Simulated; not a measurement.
## LaZn (Pm-3m): the states at the Fermi level

Input file:

```yaml
crystal:
  lattice:
    - [3.75, 0.0, 0.0]
    - [0.0, 3.75, 0.0]
    - [0.0, 0.0, 3.75]
  atoms:
    - { symbol: La, position: [0.5, 0.5, 0.5] }
    - { symbol: Zn, position: [0.0, 0.0, 0.0] }
basis:
  ecutwfc: 420
kpoints:
  mp_grid: { grid: [10, 10, 10] }
hamiltonian:
  xc: pbe
scf:
  occupations: { method: gaussian, width: 0.05 }
output:
  forces: true
  eigenvalues: true
  eigenstates:
    nscf_kmesh: { grid: [32, 32, 32] }
    top_band: c6
    de_dk: true
    localisation: true
  stress: true
checkpoint:
  write: ck
  compress: false
  write_wavefunctions: false
  write_every: 100000
```

Run with:

```sh
dft run input.yaml --threads 1 --pin off --max-ram 3072MiB --backend cpu --events-out ev --progress --plain --runs-dir out
```

Method: DFT PBE, scalar-relativistic, plane waves, PAW; levels and slopes on a dense k mesh at the converged density. No spin polarisation. The levels come from a k mesh of 32×32×32 points. Unrelaxed database geometry.

Part 1: The sheets

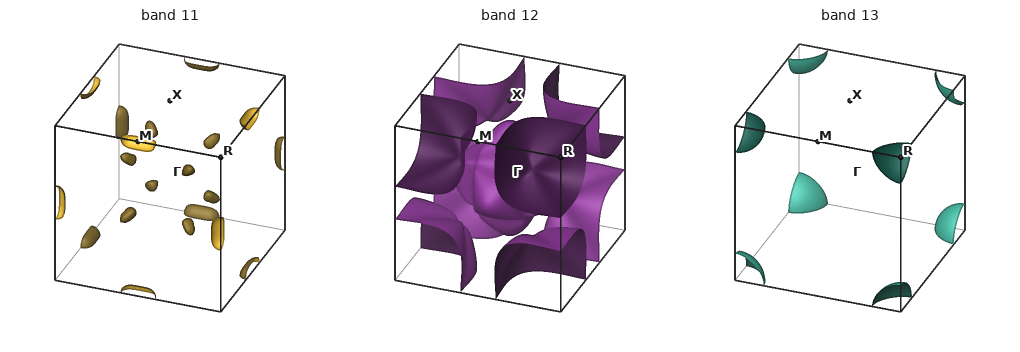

The figure shows the computed Fermi surface of this crystal. Each panel holds one band. The brighter face of a sheet looks towards empty states.

Describe the Fermi surface sheet by sheet.

Answer. Three bands cross the Fermi level; this is a three-dimensional metal.

Band 11: three hole pockets centred at M (each 0.19 % of the zone) and specks under 0.04 % of the zone, which the mesh doesn't resolve and which may come from the interpolation.
Band 12: one electron pocket centred at R (39 % of the zone) and one electron pocket centred at Γ (10 % of the zone).
Band 13: one electron pocket centred at R (2.0 % of the zone).
A pocket cut by a face of the zone is counted once with the part on the opposite face.

Part 2: Cuts and bands

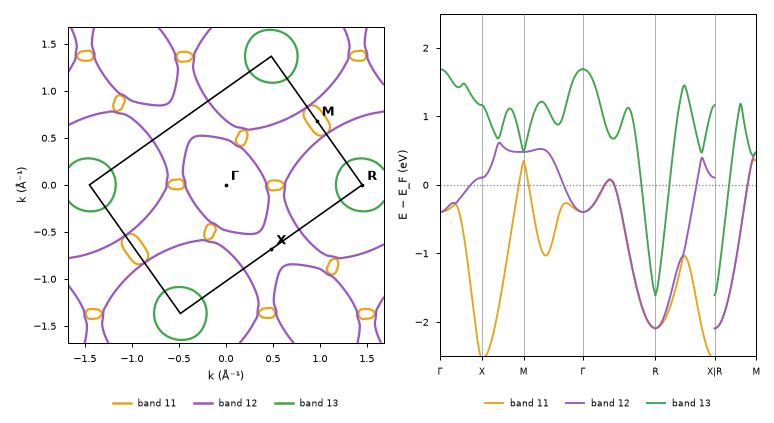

This crystal: cut through the Fermi surface in the plane through Γ, R and M, and the bands that cross the Fermi level.

For each band, read its level at the labelled points (eV from the Fermi level).

Answer.
```csv
band,Γ,R,M,X
band 11,−0.40,−2.09,+0.35,below
band 12,−0.40,−2.09,+0.48,+0.11
band 13,+1.69,−1.61,+0.48,+1.16
```

Negative values are filled states; "above" and "below" lie outside the plotted window.

Part 3: Weight on the atoms

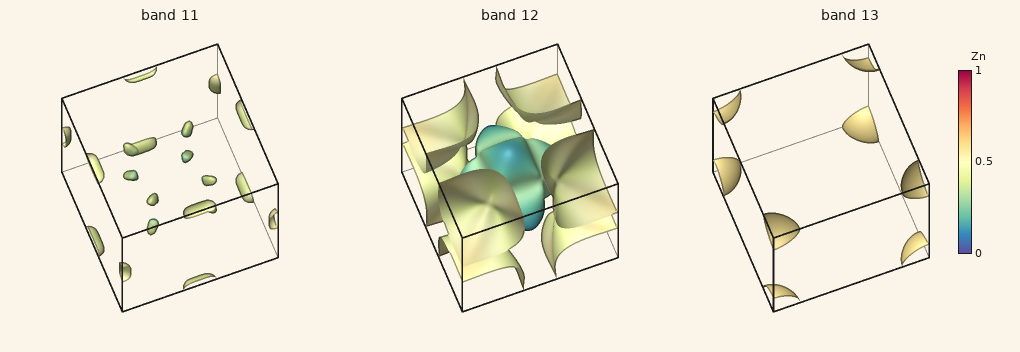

Fermi surface of this crystal, coloured by the weight of the states on Zn (Voronoi cells).

How much Zn character do the sheets have, and what else?

Answer. Band 11: La (60 %) and Zn (40 %). Band 12: La (65 %) and Zn (35 %). Band 13: Zn (57 %) and La (43 %).

Spin-orbit coupling is left out; with La it can split, shift or remove sheets. Necks and pockets thinner than about two mesh steps aren't resolved, so separate pockets may in truth be joined.

Time for the whole run: 29 s on 1 thread of Arm Neoverse V2, with other jobs on the host, peak memory 0.67 GiB.
